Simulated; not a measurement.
System: TaN, space group P-6m2 (No. 187).

Starting cell:
```xyz
2
Lattice="2.9380 0.0000 0.0000 -1.4690 2.5444 0.0000 0.0000 0.0000 2.8830" Properties=species:S:1:pos:R:3 pbc="T T T"
Ta    0.0000    1.6963    1.4415
N     0.0000    0.0000    0.0000
```

How it was computed, with an electronic-structure code: all atoms of one element of a crystal moved along a line, all else fixed, by plane-wave density functional theory with PAW datasets, free energies less that of the undisturbed cell; scalar-relativistic. Level: LDA, no spin polarisation.

- wave cutoff: 650 eV
- k mesh: 18×18×16
- occupations: Gaussian
- smearing width: 0.15 eV
- k shift: (0, 0, 0) (mesh steps)
- start: as given
- moved element: Ta
- direction: (0, −0.762, −0.6476) (Cartesian unit vector)

What does the calculation give for the energy change against displacement? The displacement takes the values −0.100, −0.075, −0.050, 0.000, 0.025, 0.075, 0.100 Å.

The energy rises on both sides of the starting structure, which is therefore the lowest of these points. The energy change is 0.0638 eV/cell at displacement −0.100 Å and 0.0659 eV/cell at 0.100 Å; the lowest computed point is at displacement 0.000 Å (0.0000 eV/cell), and no other minimum shows. The harmonic force constant k (E = k x²/2 near the start) is 12.9 eV/Å².

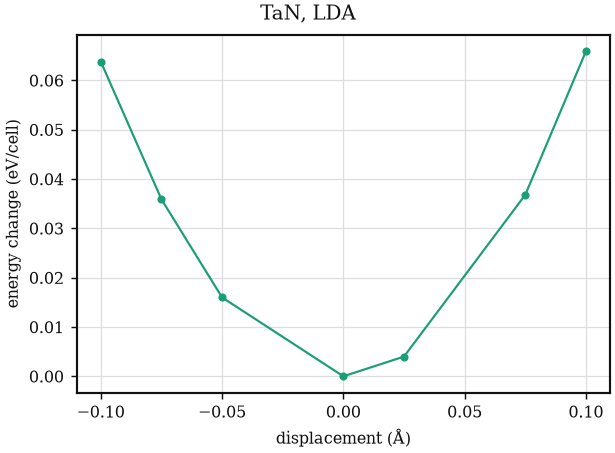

Limits of the calculation: reference crystal is not relaxed.

Cost: 7 of the runs behind this (LDA single point; inputs of 2 atoms) needed 44 s to 3 min of wall time each (median 2.2 min), on one thread of Intel Xeon at 2.5 GHz (Skylake/Cascade Lake). Launch command: `dft run input.yaml --threads 1 --pin off --max-ram 2560MiB --backend cpu --events-out ev --progress --plain --runs-dir out`. The hosts were shared with other jobs. The program was a development build.
